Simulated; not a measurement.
**Geometry relaxation of Ta$_{8}$SeO$_{19}$ (part 3 of 3)**

Ta$_{8}$SeO$_{19}$ (defect cell, 28 atoms in the cell); DFT PBEsol, scalar-relativistic, plane waves, PAW, no spin polarisation; cutoff 420 eV, 2×2×2 k-mesh, Gaussian smearing of 0.01 eV. The structure derives from a Materials Project entry. It belongs to a series of runs on one base structure; here: Se on a O site (n), charge +0, atoms relaxed at the host's cell.

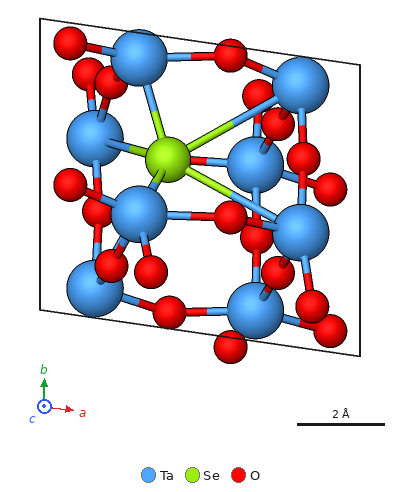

*The geometry at step 17 of the log (ball-and-stick view of the cell of the calculation, along the c axis).*

Trajectory as extended XYZ, continued
```
28
Lattice="7.6788 0.0000 -0.0548 0.0000 7.7196 0.0000 -1.8645 -3.8598 6.5173" Properties=species:S:1:pos:R:3:forces:R:3 step=8 energy=-94557.10578 accepted=F
Ta    0.9683   -0.3195    4.9797    0.0836   0.7628  -0.5571
Ta    0.9683    4.1793    4.9797    0.0836  -0.7628  -0.5571
Ta    4.7857   -0.0202    5.1638   -0.2106   0.0104  -0.7933
Ta    4.7857    3.8800    5.1638   -0.2106  -0.0104  -0.7933
Ta    0.9733    3.8511    1.2096    0.0830   0.3283   1.2227
Ta    0.9733    0.0087    1.2096    0.0830  -0.3283   1.2227
Ta    4.7888    3.8495    1.3606    0.2548   0.0837   0.2366
Ta    4.7888    0.0103    1.3606    0.2548  -0.0837   0.2366
Se    1.0924    1.9299    5.3039    0.0086   0.0000  -0.1062
O     1.0188   -1.9299    5.8572   -0.0456   0.0000   0.7094
O     4.8723    1.9299    5.1027    0.0653   0.0000  -0.0462
O     4.9324   -1.9299    5.0291    0.0537   0.0000   0.0023
O     0.8790    1.9299    1.5818   -0.0552   0.0000  -0.0199
O     0.9757    5.7897    1.0349   -0.0836   0.0000   0.0630
O     4.9538    1.9299    1.2562   -0.0387   0.0000   0.0263
O     4.8993    5.7897    1.1269   -0.0713   0.0000   0.1242
O    -0.8749    4.0457    5.7333   -0.2274   0.0232  -0.8380
O    -0.8749   -0.1859    5.7333   -0.2274  -0.0232  -0.8380
O     2.8884    4.0690    5.5344    0.3388  -0.0465  -0.0917
O     2.8884   -0.2092    5.5344    0.3388   0.0465  -0.0917
O     2.8989    0.0430    1.0714   -0.0406  -0.0259   0.0820
O     2.8989    3.8168    1.0714   -0.0406   0.0259   0.0820
O     6.7121    0.0002    0.6556   -0.1289  -0.0107   0.7664
O     6.7121    3.8596    0.6556   -0.1289   0.0107   0.7664
O     0.8160    4.2900    3.1630    0.0037  -0.0401  -0.1162
O     0.8160   -0.4302    3.1630    0.0037   0.0401  -0.1162
O     4.9311    3.8722    3.2201   -0.0728  -0.0134  -0.2875
O     4.9311   -0.0124    3.2201   -0.0728   0.0134  -0.2875
28
Lattice="7.6788 0.0000 -0.0548 0.0000 7.7196 0.0000 -1.8645 -3.8598 6.5173" Properties=species:S:1:pos:R:3:forces:R:3 step=11 energy=-94557.34679
Ta    0.9597   -0.3262    5.0134   -0.0404   0.1982   0.0656
Ta    0.9597    4.1861    5.0134   -0.0404  -0.1982   0.0656
Ta    4.8002   -0.0187    5.1264   -0.0451  -0.0089  -0.0511
Ta    4.8002    3.8785    5.1264   -0.0451   0.0089  -0.0511
Ta    0.9675    3.8703    1.2758    0.0247   0.0523   0.1185
Ta    0.9675   -0.0105    1.2758    0.0247  -0.0523   0.1185
Ta    4.7981    3.8530    1.3390   -0.0006   0.0075   0.0105
Ta    4.7981    0.0068    1.3390   -0.0006  -0.0075   0.0105
Se    1.1635    1.9299    5.1757    0.0711   0.0000  -0.2680
O     1.0134   -1.9299    5.9414    0.0089   0.0000   0.0325
O     4.9053    1.9299    5.0883   -0.0415   0.0000   0.0243
O     4.9582   -1.9299    5.0123    0.0027   0.0000   0.0341
O     0.8870    1.9299    1.5908    0.0017   0.0000  -0.0114
O     0.9449    5.7897    1.0290   -0.0334   0.0000   0.0367
O     4.9127    1.9299    1.2499   -0.0138   0.0000   0.0256
O     4.8839    5.7897    1.1223    0.0053   0.0000   0.0270
O    -0.8890    4.0197    5.6875    0.0134  -0.0120  -0.0279
O    -0.8890   -0.1599    5.6875    0.0134   0.0120  -0.0279
O     2.9127    4.0691    5.5392    0.0699   0.0446   0.0281
O     2.9127   -0.2092    5.5392    0.0699  -0.0446   0.0281
O     2.8856   -0.0010    1.0597   -0.0233  -0.0122  -0.0792
O     2.8856    3.8608    1.0597   -0.0233   0.0122  -0.0792
O     6.7170    0.0043    0.7067    0.0008   0.0172   0.0243
O     6.7170    3.8555    0.7067    0.0008  -0.0172   0.0243
O     0.8304    4.3210    3.1841    0.0006   0.0074  -0.0163
O     0.8304   -0.4611    3.1841    0.0006  -0.0074  -0.0163
O     4.8831    3.8690    3.2011   -0.0006   0.0058  -0.0235
O     4.8831   -0.0092    3.2011   -0.0006  -0.0058  -0.0235
28
Lattice="7.6788 0.0000 -0.0548 0.0000 7.7196 0.0000 -1.8645 -3.8598 6.5173" Properties=species:S:1:pos:R:3:forces:R:3 step=14 energy=-94557.71876
Ta    0.9313   -0.3052    5.0702   -0.0719   0.3813   0.2638
Ta    0.9313    4.1650    5.0702   -0.0719  -0.3813   0.2638
Ta    4.7878   -0.0221    5.1440   -0.0603   0.0164  -0.1182
Ta    4.7878    3.8819    5.1440   -0.0603  -0.0164  -0.1182
Ta    0.9629    3.8918    1.3287   -0.0820   0.0730   0.1777
Ta    0.9629   -0.0320    1.3287   -0.0820  -0.0730   0.1777
Ta    4.7937    3.8580    1.3478   -0.0498   0.0036  -0.0766
Ta    4.7937    0.0018    1.3478   -0.0498  -0.0036  -0.0766
Se    1.3929    1.9299    4.6331    0.2472   0.0000  -0.3689
O     1.0010   -1.9299    5.9905    0.0127   0.0000  -0.5432
O     4.8834    1.9299    5.1075   -0.0858   0.0000   0.0497
O     5.0245   -1.9299    5.0282    0.0063   0.0000   0.1145
O     0.9242    1.9299    1.6013    0.0277   0.0000  -0.0222
O     0.9020    5.7897    1.0364   -0.0506   0.0000   0.0485
O     4.8553    1.9299    1.2720    0.0046   0.0000   0.1198
O     4.8964    5.7897    1.1069    0.0132   0.0000   0.0876
O    -0.8852    3.9476    5.7089    0.0481  -0.1322  -0.0719
O    -0.8852   -0.0878    5.7089    0.0481   0.1322  -0.0719
O     2.9195    4.1055    5.5687    0.0470  -0.0447   0.1729
O     2.9195   -0.2456    5.5687    0.0470   0.0447   0.1729
O     2.8746   -0.0686    1.0140    0.0498  -0.0577  -0.1690
O     2.8746    3.9284    1.0140    0.0498   0.0577  -0.1690
O     6.7160    0.0304    0.7329    0.0604   0.0315   0.0612
O     6.7160    3.8295    0.7329    0.0604  -0.0315   0.0612
O     0.8047    4.3697    3.2217    0.0043   0.1451   0.0145
O     0.8047   -0.5099    3.2217    0.0043  -0.1451   0.0145
O     4.8545    3.8760    3.2128   -0.0340   0.0273   0.0017
O     4.8545   -0.0162    3.2128   -0.0340  -0.0273   0.0017
28
Lattice="7.6788 0.0000 -0.0548 0.0000 7.7196 0.0000 -1.8645 -3.8598 6.5173" Properties=species:S:1:pos:R:3:forces:R:3 step=17 energy=-94558.54483
Ta    0.9039   -0.1405    5.1433    0.2916   0.3693   0.0993
Ta    0.9039    4.0004    5.1433    0.2916  -0.3693   0.0993
Ta    4.7720   -0.0176    5.1365    0.0054  -0.0231  -0.0349
Ta    4.7720    3.8774    5.1365    0.0054   0.0231  -0.0349
Ta    0.9174    3.9141    1.4006   -0.0029  -0.1527   0.2833
Ta    0.9174   -0.0543    1.4006   -0.0029   0.1527   0.2833
Ta    4.7767    3.8570    1.3307   -0.1189   0.1125  -0.0856
Ta    4.7767    0.0028    1.3307   -0.1189  -0.1125  -0.0856
Se    1.8471    1.9299    4.2679    0.0117   0.0000   0.0734
O     1.0433   -1.9299    5.6492    0.0397   0.0000  -0.5514
O     4.8365    1.9299    5.1610    0.0786   0.0000   0.0833
O     5.0518   -1.9299    5.1318    0.0296   0.0000   0.0852
O     0.9767    1.9299    1.5301    0.0883   0.0000  -0.1670
O     0.8663    5.7897    1.0690    0.1543   0.0000  -0.0429
O     4.8079    1.9299    1.3603   -0.0377   0.0000   0.0892
O     4.9121    5.7897    1.1734   -0.0007   0.0000   0.1167
O    -0.9012    3.8047    5.6875   -0.2297  -0.0842  -0.1068
O    -0.9012    0.0551    5.6875   -0.2297   0.0842  -0.1068
O     2.9333    4.0721    5.7021    0.1174   0.0304   0.0154
O     2.9333   -0.2122    5.7021    0.1174  -0.0304   0.0154
O     2.8517   -0.1061    0.8781    0.0406   0.0251  -0.1375
O     2.8517    3.9659    0.8781    0.0406  -0.0251  -0.1375
O     6.7235    0.0543    0.7970   -0.0363   0.0195   0.0017
O     6.7235    3.8056    0.7970   -0.0363  -0.0195   0.0017
O     0.7771    4.3616    3.2646   -0.1393  -0.1700  -0.1314
O     0.7771   -0.5018    3.2646   -0.1393   0.1700  -0.1314
O     4.7744    3.9003    3.2260   -0.1100   0.0302   0.2535
O     4.7744   -0.0405    3.2260   -0.1100  -0.0302   0.2535
28
Lattice="7.6788 0.0000 -0.0548 0.0000 7.7196 0.0000 -1.8645 -3.8598 6.5173" Properties=species:S:1:pos:R:3:forces:R:3 step=21 energy=-94558.96132 accepted=F
Ta    0.9230   -0.0800    5.1418    0.2552  -0.0021   0.4476
Ta    0.9230    3.9398    5.1418    0.2552   0.0021   0.4476
Ta    4.7962   -0.0209    5.1410   -0.2734   0.0704   0.0014
Ta    4.7962    3.8807    5.1410   -0.2734  -0.0704   0.0014
Ta    0.8781    3.8866    1.4184    0.0725   0.0237  -0.0845
Ta    0.8781   -0.0267    1.4184    0.0725  -0.0237  -0.0845
Ta    4.7648    3.8486    1.3503   -0.2812   0.0862  -0.2247
Ta    4.7648    0.0113    1.3503   -0.2812  -0.0862  -0.2247
Se    2.0311    1.9299    4.2679   -0.0322   0.0000   0.0092
O     1.1561   -1.9299    5.0987   -0.0043   0.0000  -0.0824
O     4.8729    1.9299    5.1769    0.0422   0.0000   0.0891
O     5.0967   -1.9299    5.2261    0.0882   0.0000  -0.0147
O     1.0251    1.9299    1.4424    0.0920   0.0000  -0.0157
O     1.1200    5.7897    1.2609    0.1127   0.0000  -0.0127
O     4.9183    1.9299    1.5129    0.0377   0.0000   0.0056
O     4.8592    5.7897    1.2884    0.0094   0.0000   0.0037
O    -0.8963    3.7507    5.6883    0.0326  -0.0135  -0.0250
O    -0.8963    0.1092    5.6883    0.0326   0.0135  -0.0250
O     2.9537    4.0814    5.7583    0.0613   0.0429  -0.0649
O     2.9537   -0.2216    5.7583    0.0613  -0.0429  -0.0649
O     2.8757    0.0271    0.7899   -0.0801  -0.0358  -0.0341
O     2.8757    3.8327    0.7899   -0.0801   0.0358  -0.0341
O     6.7142   -0.0123    0.8082    0.1478  -0.0153  -0.0152
O     6.7142    3.8721    0.8082    0.1478   0.0153  -0.0152
O     0.5156    4.0910    3.2410   -0.0609   0.0793  -0.0620
O     0.5156   -0.2312    3.2410   -0.0609  -0.0793  -0.0620
O     4.6352    3.9362    3.2635   -0.0465   0.0242   0.0704
O     4.6352   -0.0764    3.2635   -0.0465  -0.0242   0.0704
28
Lattice="7.6788 0.0000 -0.0548 0.0000 7.7196 0.0000 -1.8645 -3.8598 6.5173" Properties=species:S:1:pos:R:3:forces:R:3 step=24 energy=-94558.98938
Ta    0.9309   -0.0821    5.1671    0.0124   0.0075  -0.0024
Ta    0.9309    3.9419    5.1671    0.0124  -0.0075  -0.0024
Ta    4.7900   -0.0207    5.1381   -0.0003  -0.0079  -0.0041
Ta    4.7900    3.8805    5.1381   -0.0003   0.0079  -0.0041
Ta    0.8760    3.8896    1.4240   -0.0033   0.0022   0.0052
Ta    0.8760   -0.0298    1.4240   -0.0033  -0.0022   0.0052
Ta    4.7555    3.8499    1.3461   -0.0030   0.0041   0.0065
Ta    4.7555    0.0100    1.3461   -0.0030  -0.0041   0.0065
Se    2.0191    1.9299    4.2778   -0.0043   0.0000   0.0096
O     1.1569   -1.9299    5.0812   -0.0018   0.0000  -0.0053
O     4.8697    1.9299    5.1915   -0.0016   0.0000   0.0005
O     5.1121   -1.9299    5.2152    0.0037   0.0000  -0.0051
O     1.0529    1.9299    1.4365    0.0060   0.0000  -0.0022
O     1.1523    5.7897    1.2583    0.0012   0.0000   0.0015
O     4.9233    1.9299    1.5157   -0.0008   0.0000  -0.0058
O     4.8605    5.7897    1.2847    0.0029   0.0000   0.0005
O    -0.8965    3.7473    5.6786   -0.0005   0.0035   0.0062
O    -0.8965    0.1125    5.6786   -0.0005  -0.0035   0.0062
O     2.9582    4.0982    5.7618    0.0051  -0.0016   0.0001
O     2.9582   -0.2384    5.7618    0.0051   0.0016   0.0001
O     2.8753    0.0217    0.7791   -0.0140   0.0059  -0.0037
O     2.8753    3.8381    0.7791   -0.0140  -0.0059  -0.0037
O     6.7180   -0.0151    0.8091    0.0041  -0.0036  -0.0072
O     6.7180    3.8750    0.8091    0.0041   0.0036  -0.0072
O     0.5234    4.0924    3.2418    0.0005   0.0030  -0.0047
O     0.5234   -0.2326    3.2418    0.0005  -0.0030  -0.0047
O     4.5955    3.9370    3.2617   -0.0038  -0.0011   0.0074
O     4.5955   -0.0771    3.2617   -0.0038   0.0011   0.0074
```

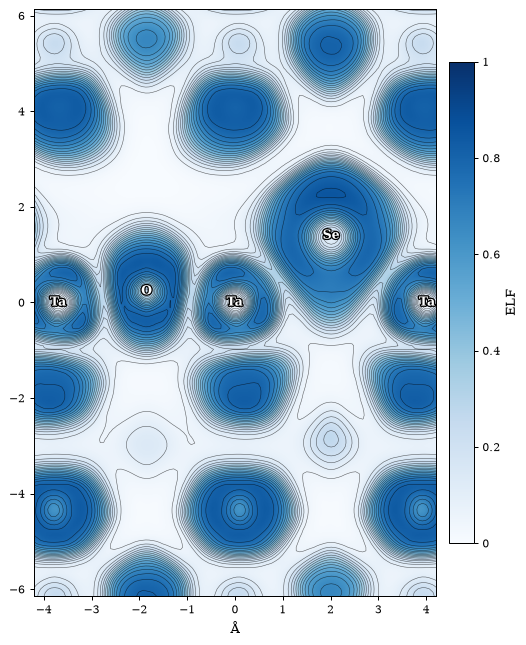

*ELF on the (101) plane of the calculation cell.*

Atoms in the plane: Ta, Se and O. Ta–O (1.86 Å): the ELF peaks at about 0.80 in the valence shell of O, 0.6 Å from its nucleus, and drops to about 0.25 between the two atoms. Ta–Se (2.45 Å): the ELF is about 0.55 at the midpoint. The strong features right at Ta lie inside the PAW spheres (semicore, d or f shells) and say nothing about bonding. The plotted fields are those of the smooth pseudo-waves, so they aren't physical inside the PAW spheres.

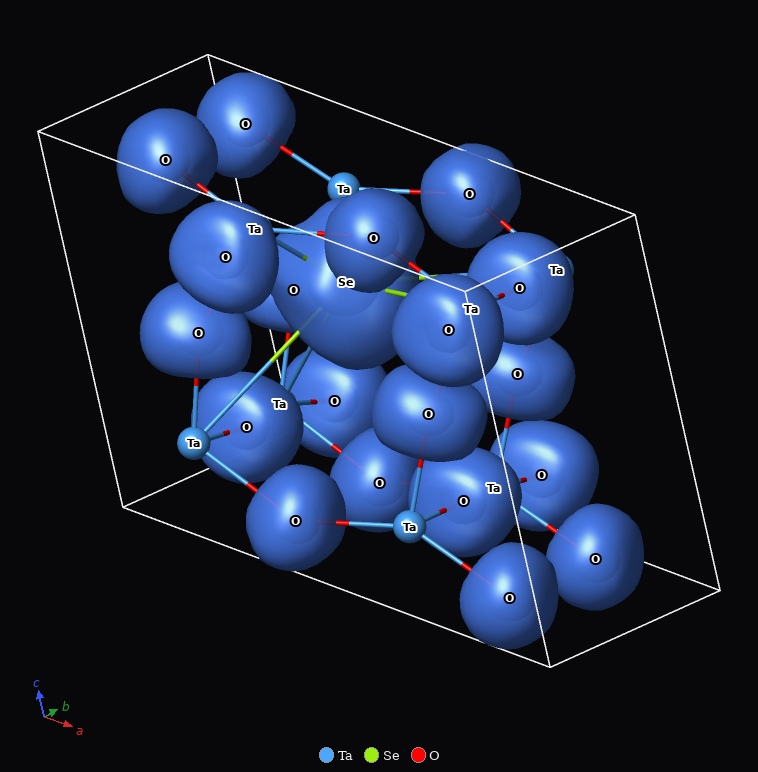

*Isosurface of the ELF at 0.7 (blue), seen slightly off an axis. Only the valence region is drawn (cores and ρ < 0.01 e/Å³ removed). Sticks mark near contacts. The outline is the calculation cell.*

Profiles from the grid: Ta–O (1.86 Å): the ELF peaks at about 0.80 in the valence shell of O, 0.6 Å from its nucleus, and drops to about 0.25 between the two atoms. Ta–Se (2.45 Å): the ELF is about 0.55 at the midpoint.

Summary

```tsv
quantity	value
outcome	converged
electrons treated	234
free energy	−94558.9894 eV
Fermi energy	9.516 eV
gap on the k-point mesh	1.05 eV
final volume	385.54 Å³
largest force (length of the vector) at the end	0.016 eV/Å
wall time	3.6 min (CPU time 14 min)
peak memory	1.5 GiB
```

Remarks

Spin–orbit coupling is left out, which matters for Ta.

Hardware: 4 threads of Arm Neoverse V1. The machine was shared, and the program was a development build.
